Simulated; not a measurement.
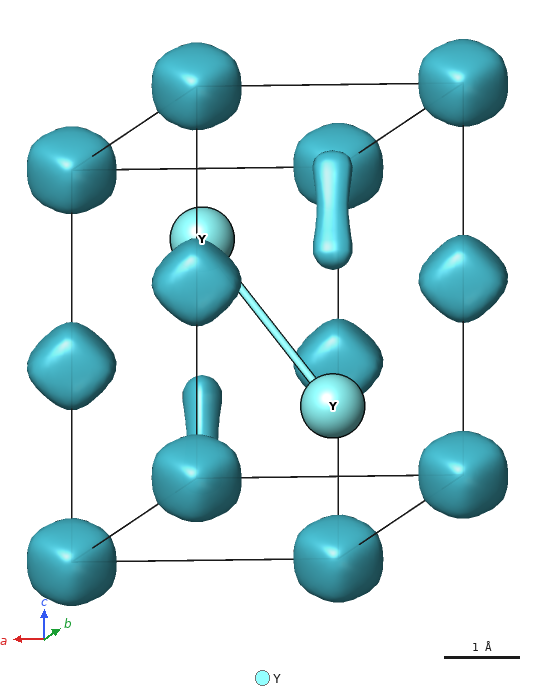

Figure. Y. Isosurface of the ELF at 0.65 (cyan), seen at an oblique angle. Core shells and regions of very low density are left out. Sticks mark near contacts.

Space group P6₃/mmc.

Computed with Kohn-Sham DFT of a periodic cell, PBE, built-in PAW earlier set.

In a PAW calculation such maps are meaningful between the atoms, not at the nuclei.

```xyz
2
Lattice="3.5981 0.0000 0.0000 -1.7991 3.1161 0.0000 0.0000 0.0000 5.6531" Properties=species:S:1:pos:R:3 pbc="T T T"
Y     1.7991    1.0387    4.2399
Y     0.0000    2.0774    1.4133
```

What do the ELF domains correspond to?

The ELF exceeds this value in four pockets between the atoms, centred on no nucleus (multi-centre or interstitial), counted in one cell of 2 atoms. Any copies at cell faces, edges or corners count once. There are no localised bonds or lone pairs at this value.

Values along some short contacts:
Y–Y (3.51 Å): the ELF is about 0.20 at the midpoint (no localised pair shows between them). Y–Y (3.60 Å): the ELF is about 0.25 at the midpoint: no localised pair shows between them.

Does the calculation make it a metal, or give it a gap?

It is gapless in this calculation (a metal or semimetal).

Time and hardware: the PBE single point behind this (2 atoms in its input) took 1.3 s (wall time) on 2 threads of Arm Neoverse V1, with a peak memory of 0.31 GiB. The command was `dft run input.yaml --threads 2 --pin off --max-ram 5632MiB --backend cpu --events-out ev --progress --plain --runs-dir out`. The host was shared with other jobs. The program was a development build.
